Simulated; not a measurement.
## TaN: single-point calculation (part 3 of 3)

The same run, continued: TaN (P6/mmm, 6 atoms in the cell); DFT PBE, scalar-relativistic, plane waves, PAW, spin-polarised; cutoff 420 eV, 4×4×7 k-mesh, Gaussian smearing of 0.05 eV, collinear spins. The structure derives from an entry of the Crystallography Open Database. It belongs to a series of runs on one base structure; here: natural orbitals of the symmetric run, filled by rank.

Geometry of the input (Å; fractional positions):
```
5.1850  0.0000  0.0000
-2.5925  4.4903  0.0000
0.0000  0.0000  2.9080
Ta 0.0000  0.0000  0.0000
Ta 0.3333  0.6667  0.5000
Ta 0.6667  0.3333  0.5000
N  0.5000  0.0000  0.0000
N  0.5000  0.5000  0.0000
N  0.0000  0.5000  0.0000
```

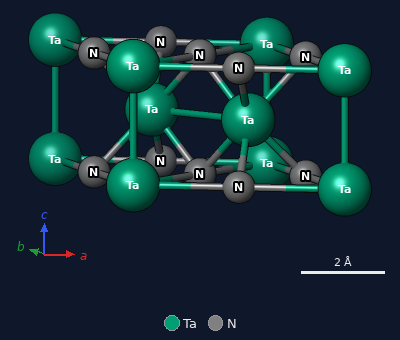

**Figure 1.** The structure (ball-and-stick view of the cell of the calculation, seen slightly off an axis).

Log, continued:
```
  k-point 0 ↑: bands = ["-49.5309", "-49.4823", "-49.2006", "-16.4577", "-16.4577", "-16.0713", "-16.0713", "-15.8418", "-15.7502", "-15.7502", "-15.7018", "-14.9861", "1.2113", "4.4545", "4.4545", "9.4072", "12.4697", "12.4697", "13.4715", "13.4715", "14.0933", "16.4795", "16.6510", "16.6510", "17.1516", "17.6122", "18.4404", "18.4404", "20.5123", "20.5123", "20.9350", "21.8582", "21.8582", "22.8084", "22.9582", "22.9582"]
  k-point 1 ↑: bands = ["-49.5219", "-49.4736", "-49.1936", "-16.4278", "-16.4278", "-16.0399", "-16.0399", "-16.0301", "-15.8699", "-15.7472", "-15.7472", "-15.1135", "1.6617", "4.2439", "4.2439", "10.1395", "12.4685", "12.4685", "13.3384", "13.3384", "13.8190", "15.7390", "15.7390", "16.5550", "17.2505", "18.4629", "18.8679", "18.8679", "20.2135", "20.2135", "21.1561", "22.2142", "22.2142", "22.9043", "22.9043", "23.0295"]
  k-point 2 ↑: bands = ["-49.5016", "-49.4540", "-49.1777", "-16.4318", "-16.3598", "-16.3598", "-16.2319", "-15.9623", "-15.9623", "-15.7469", "-15.7469", "-15.3908", "2.7619", "3.7791", "3.7791", "11.9681", "12.1568", "12.1568", "12.3368", "13.1952", "13.1952", "15.1047", "15.1047", "17.4841", "18.1910", "18.4711", "18.4711", "19.7364", "19.7364", "20.5843", "21.7726", "22.8601", "22.8601", "23.0134", "23.0134", "23.5808"]
  k-point 27 ↓: bands = ["-49.4696", "-49.4539", "-49.1650", "-16.6764", "-16.5912", "-16.3504", "-16.1734", "-16.0194", "-15.8388", "-15.7624", "-15.7537", "-15.5858", "3.3583", "3.6409", "3.8253", "11.2884", "11.9964", "12.3030", "12.6670", "12.9488", "13.4607", "14.1313", "15.5976", "15.9724", "16.9762", "17.5208", "18.3439", "21.5753", "21.9002", "22.0375", "22.4706", "23.0378", "23.0949", "23.5759", "23.6883", "25.4021"]
Occupation matrices written to [file]
--- Löwdin populations: 6 sites ---
  site symbol       q [e]    m [muB]
     0     Ta     12.4979    -0.0000
     1     Ta     12.0728     0.0000
     2     Ta     12.0728     0.0000
     3      N      5.6879     0.0000
     4      N      5.6879     0.0000
     5      N      5.6879     0.0000
  spilling = 0.005422 (of n_electrons = 54.000000)
--- Occupation matrices: 3 shells (run DFT+U table (all-electron-ortho-atomic); ε = 2.00e-2, provisional) ---
  Ta0 d_5D: site group D6h (6/mmm)
  Ta0 d_5D up     Tr n = 1.9396  λ = 0.309 0.309 0.440 0.440 0.443  [2× x2-y2 0.50 E2g(1.00) | 3× z2 0.33 E1g(0.67)]
  Ta0 d_5D dn     Tr n = 1.9396  λ = 0.309 0.309 0.440 0.440 0.443  [2× x2-y2 0.50 E2g(1.00) | 3× z2 0.33 E1g(0.67)]
  specified occupation → Ta0 d_5D up: matrix, ‖Δ‖_F = 0.9498, Tr Δ = +0.0604, displaced = 1.0273, d_λ = 0.9498; orbital distance = 0.8165
  specified occupation → Ta0 d_5D dn: matrix, ‖Δ‖_F = 0.8353, Tr Δ = -1.8396, displaced = 0.9198, d_λ = 0.8353; orbital distance = 0.0000
  Ta1 d_5D: site group D3h (-6m2)
  Ta1 d_5D up     Tr n = 1.8091  λ = 0.335 0.335 0.360 0.360 0.418  [2× xz 0.50 E''(1.00) | 2× x2-y2 0.50 E'(1.00) | z2 1.00 A1'(1.00)]
  Ta1 d_5D dn     Tr n = 1.8091  λ = 0.335 0.335 0.360 0.360 0.418  [2× xz 0.50 E''(1.00) | 2× x2-y2 0.50 E'(1.00) | z2 1.00 A1'(1.00)]
  specified occupation → Ta1 d_5D up: matrix, ‖Δ‖_F = 0.9952, Tr Δ = +0.1909, displaced = 1.0659, d_λ = 0.9952; orbital distance = 0.7071
  specified occupation → Ta1 d_5D dn: matrix, ‖Δ‖_F = 0.7674, Tr Δ = -1.7091, displaced = 0.8546, d_λ = 0.7674; orbital distance = 0.0000
  Ta2 d_5D: site group D3h (-6m2)
  Ta2 d_5D up     Tr n = 1.8091  λ = 0.335 0.335 0.360 0.360 0.418  [2× xz 0.50 E''(1.00) | 2× x2-y2 0.50 E'(1.00) | z2 1.00 A1'(1.00)]
  Ta2 d_5D dn     Tr n = 1.8091  λ = 0.335 0.335 0.360 0.360 0.418  [2× xz 0.50 E''(1.00) | 2× x2-y2 0.50 E'(1.00) | z2 1.00 A1'(1.00)]
  specified occupation → Ta2 d_5D up: matrix, ‖Δ‖_F = 0.9952, Tr Δ = +0.1909, displaced = 1.0659, d_λ = 0.9952; orbital distance = 0.7071
  specified occupation → Ta2 d_5D dn: matrix, ‖Δ‖_F = 0.7674, Tr Δ = -1.7091, displaced = 0.8546, d_λ = 0.7674; orbital distance = 0.0000
  Tr n, λ and their labels are of the run-group-symmetrised matrices; stabiliser: 48 of 48 elements of G0×{1,Θ} (closed), max defect 5.0e-6 at τ = 4.2e-3
```

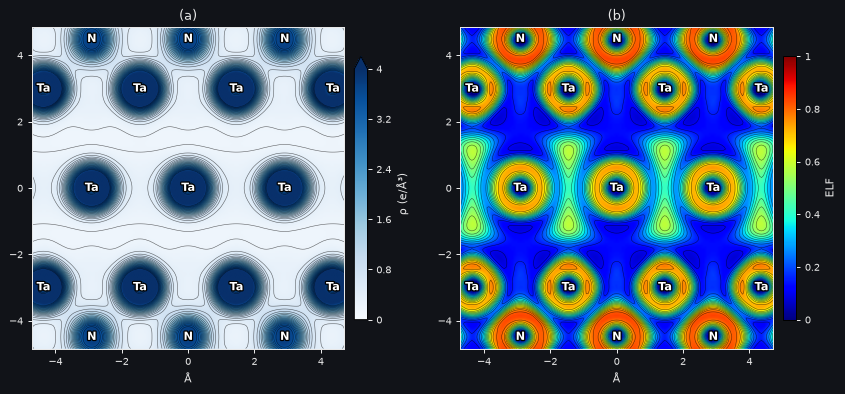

**Figure 2.** (a) valence charge density (pseudo); (b) ELF on the (110) plane of the conventional cell. The section cuts through Ta and N sites. Ta–N (2.09 Å): ρ is about 0.75 e/Å³ halfway; the ELF is about 0.25 at the midpoint; a polar contact without a shared pair, in a metal. Ta–Ta (2.91 Å): the density is about 0.34 e/Å³ at the midpoint; the ELF is about 0.40 at the midpoint; no localised pair between them. Away from the nuclei the density in this plane falls to 0.17 e/Å³ at its lowest. The ELF has a maximum of about 0.60 in the space between the atoms. The strong features right at Ta lie inside the PAW spheres (semicore, d or f shells) and say nothing about bonding. In a PAW calculation such maps are meaningful between the atoms, not at the nuclei.

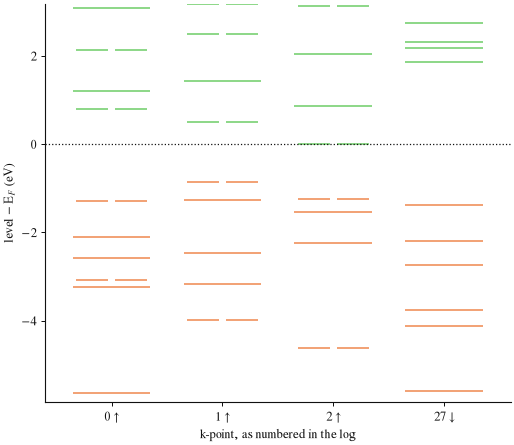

**Figure 3.** Kohn–Sham levels near the Fermi level (dotted) at the few k-points that the log prints; levels within 0.02 eV of each other stand side by side. The system is metallic on the full mesh.

Key numbers:

| quantity | value |
| --- | --- |
| outcome | converged |
| space group (tolerance 0.01 Å) | P6/mmm (191) |
| electrons treated | 54 |
| free energy | −30953.0315 eV |
| Fermi energy | 19.723 eV |
| gap on the k-point mesh | none (metallic) |
| net moment of the cell | 0.00 μB |
| integrated absolute moment | 0.00 μB |
| pressure | 10.43 GPa |
| largest force (length of the vector) | under 0.001 eV/Å |
| wall time | 5.8 s (CPU time 21 s) |
| peak memory | 0.54 GiB |

Notes:

The program warns: starting moments were lost or changed; the typed occupations were not kept; the occupation matrices lower the symmetry. Spin–orbit coupling is left out, which matters for Ta. The cell is under a pressure of 10.4 GPa at this level, so it is not at its volume of zero pressure.

Hardware used: 4 threads of Intel Xeon Platinum 8559C (Emerald Rapids). The host was shared, and the program was a development build.
